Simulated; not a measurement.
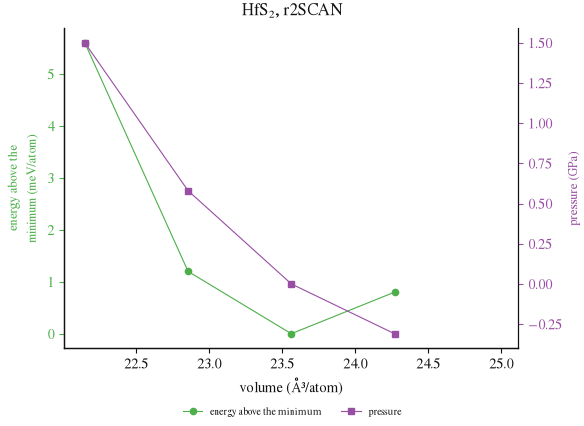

The plot gives the computed energy above the minimum and pressure against volume for HfS₂, space group P-3m1 (No. 164).

Structure:
```
CELL_PARAMETERS angstrom
3.64752 0.00000 0.00000
-1.82376 3.15885 0.00000
0.00000 0.00000 6.13462
ATOMIC_POSITIONS crystal
Hf 0.00000 0.00000 0.00000
S 0.66667 0.33333 0.76645
S 0.33333 0.66667 0.23355
```

Computed with an electronic-structure code: third-order Birch-Murnaghan fit to density functional energies at scaled volumes of the given relaxed cell, shape and atoms relaxed at each volume (as far as symmetry leaves them free); energies count from the fitted minimum; plane waves with PAW datasets, Γ-centred k mesh. Level: r2SCAN, no spin polarisation.

wave cutoff 500 eV; k mesh 12×12×6; occupations Gaussian; smearing width 0.02 eV.

The point at volume 24.975 Å³/atom is left out of the plot. What does the calculation give there?

```json
{"volume (Å³/atom)": "24.975", "energy above the minimum (meV/atom)": "2.6", "pressure (GPa)": "-0.46"}
```

Note: pressure derivative unusual.

Wall-clock times with 3 atoms in the input, where recorded: r2SCAN fixed-volume relaxation (4 runs), 99 s to 1.8 min each; r2SCAN cell relaxation, 2.3 min. They ran on one thread of Arm Neoverse V1. This isn't a like-for-like benchmark. The hosts were shared with other jobs. The program was a development build.
